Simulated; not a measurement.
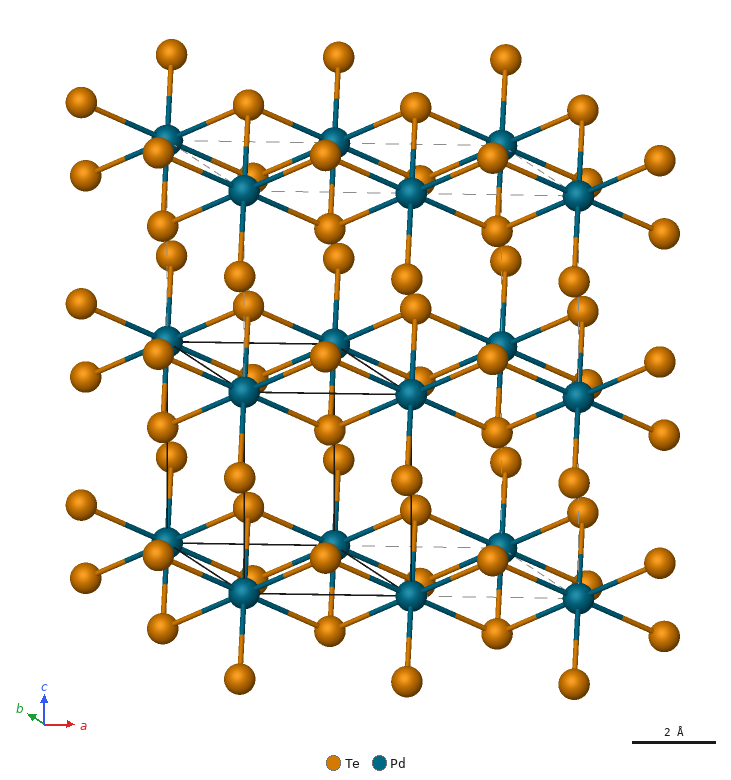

The image is a ball-and-stick drawing of a crystal, viewed slightly off an axis. One simulation cell is drawn solid; the view covers 2×1×2 cells. Some atoms of the next cells are drawn as well.

The run was set up as follows:
```yaml
crystal:
  lattice:
    - [4.0536264125, 0.0, 0.0]
    - [-2.0268132062, 3.5105434507, 0.0]
    - [0.0, 0.0, 5.1831205058]
  atoms:
    - { symbol: Te, position: [0.3333333333, 0.6666666667, 0.2631558229] }
    - { symbol: Te, position: [0.6666666667, 0.3333333333, 0.7368441771] }
    - { symbol: Pd, position: [0.0, 0.0, 0.0] }
kpoints:
  mp_grid: { grid: [6, 6, 4] }
hamiltonian:
  xc: r2scan
scf:
  occupations: { method: fermi_dirac, width: 0.02 }
  n_extra_bands: 4
output:
  forces: true
  stress: true
  eigenvalues: true
```
Run as:
```sh
dft run input.yaml --threads 4 --pin off --max-ram 3686MiB --backend cpu --events-out ev --progress --plain --runs-dir out
```

The calculation: DFT, r2SCAN, plane waves, PAW, with plane-wave cutoff 500 eV, k-mesh 6×6×4, Fermi-Dirac smearing of 0.02 eV, no spin polarisation.

### Classify it as metallic or gapped, with the value.

A metal: bands cross the Fermi level.

### What is the computed pressure?

The computed pressure is 1.3 GPa (compressed: it would expand).

Origin of the cell: a structure as deposited in the Crystallography Open Database. Earlier steps of the study may have refined or changed the cell and positions. It was run through an electronic-structure code as a DFT input.

The r2SCAN single point behind this (3 atoms in its input) took 7.1 s of wall time on 4 threads (processor not recorded). The program was a development build.
